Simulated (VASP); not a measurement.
## A series of single points on SnSeS

System: SnSeS (P3m1, 3 atoms in the cell).
Method: Kohn-Sham DFT of a periodic cell, PBEsol, VASP PAW PBE potentials, recommended, no spin polarisation (VASP 6.6.1).

The 7 runs differ only in the geometry, by an even scaling of the cell at fixed fractional positions. The structure derives from a Materials Project entry.

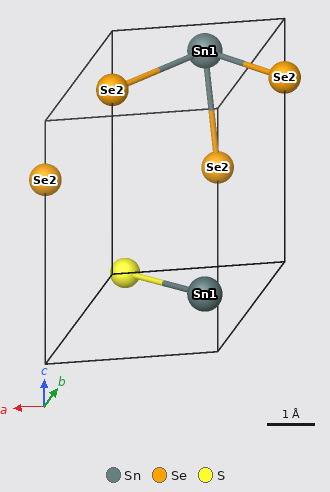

Figure 1. The structure of run 4 (ball-and-stick view of the cell of the calculation, seen at an oblique angle; atoms are numbered from 1 in the order of the input).

### INCAR of run 4
```
SYSTEM = SnSeS
PREC = Accurate ; ENCUT = 520
EDIFF = 1E-7 ; ISMEAR = -1
SIGMA = 0.05 ; LREAL = .False.
LASPH = .True. ; NELM = 80
ALGO = Normal ; ISIF = 2
LWAVE = .False. ; LCHARG = .True.
GGA = PS ; LELF = .True.
LVHAR = .True. ; NBANDS = 20
```

### KPOINTS of run 4
```
regular mesh
0
Gamma
  8 8 4
  0 0 0
```

### POSCAR of run 4
```
SnSeS
1.0
    3.7602027100      0.0000000000      0.0000000000
   -1.8801013550      3.2564310702      0.0000000000
    0.0000000000      0.0000000000      6.3640250100
Sn Se S
1 1 1
Direct
    0.3333333333      0.6666666667      0.0076460600
    0.0000000000      0.0000000000      0.7577104000
    0.6666666667      0.3333333333      0.2346445400
```

Command:
```bash
cat potpaw_PBE.64/Sn_d/POTCAR potpaw_PBE.64/Se/POTCAR potpaw_PBE.64/S/POTCAR > POTCAR
mpirun -np 1 vasp_std > vasp.out
```

Run 5 has the same physical settings and fractional positions; its lattice vectors (Å) are:
```
   3.785105    0.000000    0.000000
  -1.892553    3.277997    0.000000
   0.000000    0.000000    6.406172
```

### Results, with one run withheld

```csv
run,volume per atom (Å³),"free energy per atom, from the lowest run given (meV)",pressure (GPa),gap on the mesh (eV)
1,24.417,15.16,4.00,1.03
2,24.936,4.95,2.25,1.00
3,25.456,0.09,0.70,0.96
4,25.975,0.00,−0.69,0.92
5,26.495,?,?,?
6,27.015,12.08,−3.02,0.86
7,27.534,23.36,−3.99,0.82
```

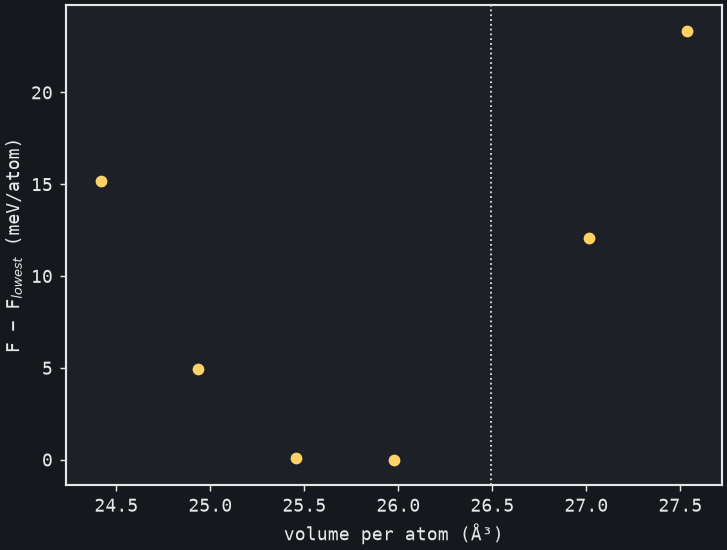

Figure 2. Free energy per atom of the runs given; the dotted line marks run 5.

What should run 5 give?

A cubic polynomial in V^(−2/3) (the Birch–Murnaghan form), fitted to the 6 runs given, misses them by under 0.01 meV per atom. With x = V^(−2/3) − 0.11438 Å⁻², it reads F = −0.38484 − 705.64 x + 9.3528e+05 x² + 3.1611e+06 x³ (meV per atom). At run 5 it gives 4.15 meV per atom, and the run itself gives 4.15. The slope of the fit gives a pressure −dF/dV of −1.88 GPa there, and the run prints −1.92 GPa. The fit has its minimum at 25.724 Å³ per atom, where V d²F/dV² gives 68.5 GPa. Cell shape and fractional positions are held, so this is the stiffness under even scaling; the relaxed bulk modulus wasn't computed and can be far lower in a crystal of layers, chains or molecules like this one. The gap on the mesh goes, without turning, from 1.03 eV in run 1 to 0.82 eV in run 7; run 5 has 0.89 eV. These are gaps of this functional on this mesh, which can miss the band edges; they aren't the measured gap.

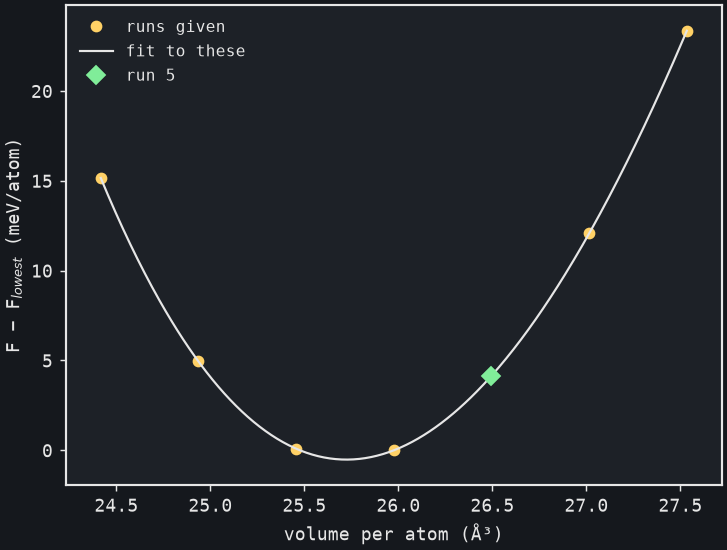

Figure 3. The fit and the withheld run.

### OSZICAR and lines of OUTCAR (run 5)
```
N       E                     dE             d eps       ncg     rms          rms(c)
DAV:   1     0.205442295116E+03    0.20544E+03   -0.12477E+04  1424   0.150E+03
DAV:   2     0.959425926073E+01   -0.19585E+03   -0.18854E+03  1520   0.375E+02
DAV:   3    -0.131526493550E+02   -0.22747E+02   -0.22344E+02  1724   0.115E+02
DAV:   4    -0.139187122764E+02   -0.76606E+00   -0.76477E+00  1668   0.227E+01
DAV:   5    -0.139374530704E+02   -0.18741E-01   -0.18739E-01  1956   0.377E+00    0.641E+00
DAV:   6    -0.135939374517E+02    0.34352E+00   -0.70460E-01  2136   0.897E+00    0.437E+00
DAV:   7    -0.135664762165E+02    0.27461E-01   -0.18528E-01  1696   0.289E+00    0.139E+00
DAV:   8    -0.135643019751E+02    0.21742E-02   -0.17526E-02  1864   0.118E+00    0.378E-01
DAV:   9    -0.135643588827E+02   -0.56908E-04   -0.19862E-03  1624   0.310E-01    0.121E-01
DAV:  10    -0.135643803699E+02   -0.21487E-04   -0.26261E-04  1816   0.910E-02    0.541E-02
DAV:  11    -0.135644079189E+02   -0.27549E-04   -0.47883E-05  1548   0.396E-02    0.196E-02
DAV:  12    -0.135644092877E+02   -0.13688E-05   -0.43551E-06  1828   0.140E-02    0.900E-03
DAV:  13    -0.135644110527E+02   -0.17651E-05   -0.22227E-06  1532   0.855E-03    0.286E-03
DAV:  14    -0.135644111824E+02   -0.12968E-06   -0.12552E-07  1500   0.277E-03    0.108E-03
DAV:  15    -0.135644112096E+02   -0.27157E-07   -0.91412E-08  1232   0.182E-03
   1 F= -.13564411E+02 E0= -.13564405E+02  d E =-.123665E-04
[... from OUTCAR:]
  free energy    TOTEN  =       -13.56441121 eV
  energy without entropy =      -13.56439884  energy(sigma->0) =      -13.56440503
 E-fermi :   3.8662     XC(G=0):  -9.2323     alpha+bet : -9.8234
  free  energy   TOTEN  =       -13.5644112096 eV
  energy  without entropy=      -13.5643988430  energy(sigma->0) =      -13.56440503
```

Wall time of the runs with 3 atoms in the input: PBEsol equation of state (6 runs), 33 to 47 s each; PBEsol single point, 42 s. They ran on one MPI rank of Intel Xeon Platinum 8488C (Sapphire Rapids). The times give a sense of scale, and aren't a controlled comparison. The hosts were shared, so the times are rough.
